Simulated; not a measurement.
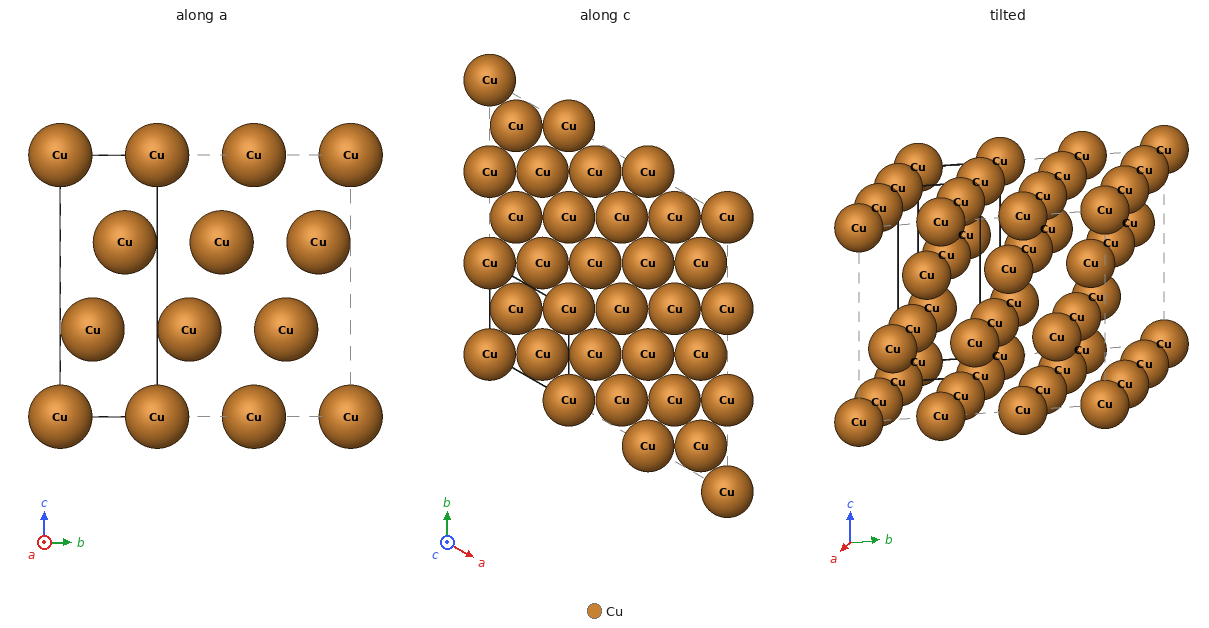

Shown here is a spheres-only view of the crystal, taken along the a axis, along the c axis and slightly off an axis. The drawing covers 3×3×1 cells, and the solid lines enclose one conventional unit cell. Cell: a = 2.595 Å, b = 2.595 Å, c = 6.074 Å, α = 90.00°, β = 90.00°, γ = 120.00°.

Notes on the structure:

- The element is copper.
- The lattice is rhombohedral (trigonal R) and the space group R-3m (No. 166).
- The cell holds three atoms.
- The coordination shell of Cu holds twelve Cu in a cuboctahedral arrangement at about 2.5 to 2.6 Å.

It derives from a structure as deposited in the Crystallography Open Database. The cell was then strained or its atoms displaced on purpose. A calculation with the program used it as input.

At this level of theory the cell isn't at rest (stretched, at -6 GPa), so its distances can differ from those at equilibrium, the more so the softer the solid.

Cost: the run behind this needed 6.3 s (wall time) on one thread of Intel Xeon Platinum 8488C (Sapphire Rapids), with a peak memory of 0.46 GiB. The host was shared, and the program was a development build.
